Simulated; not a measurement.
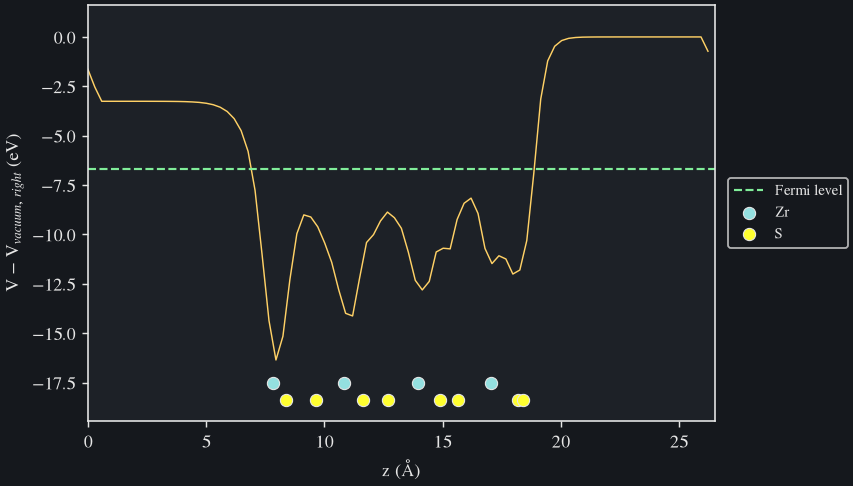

Plane-averaged electrostatic potential energy of an electron across the slab; circles at the bottom mark the heights of the atoms (positions after relaxation).

Structure: a (100) slab cut from ZrS$_{2}$ (P-3m1), ended by S above and Zr below, 12 atoms in the cell.

Computed with an electronic-structure code: DFT PBEsol, scalar-relativistic, plane waves, PAW, no spin polarisation, 7×5×1 k mesh, 420 eV cutoff.

Read off the work function of each face.

Answer. The work function is 6.71 eV at the right face and 3.45 eV at the left.

How thick are slab and vacuum?

Answer. The outermost atoms are 10.6 Å apart, which leaves 15.9 Å of vacuum in a cell 26.5 Å high.

Do the two faces differ, and what does that say about the slab's dipole?

Answer. The vacuum level is 3.26 eV higher at the right than at the left, so the slab carries a dipole along its normal; the ramp in the vacuum, at or near the edge of the plot, is the dipole correction that keeps each side flat.

Run time: the PBEsol relaxation behind this (12 atoms in its input) took 17 min of wall time on one thread (processor not recorded). Command: `dft run input.yaml --threads 1 --pin off --max-ram 3072MiB --backend cpu --events-out ev --progress --plain --runs-dir out`. The program was a development build.
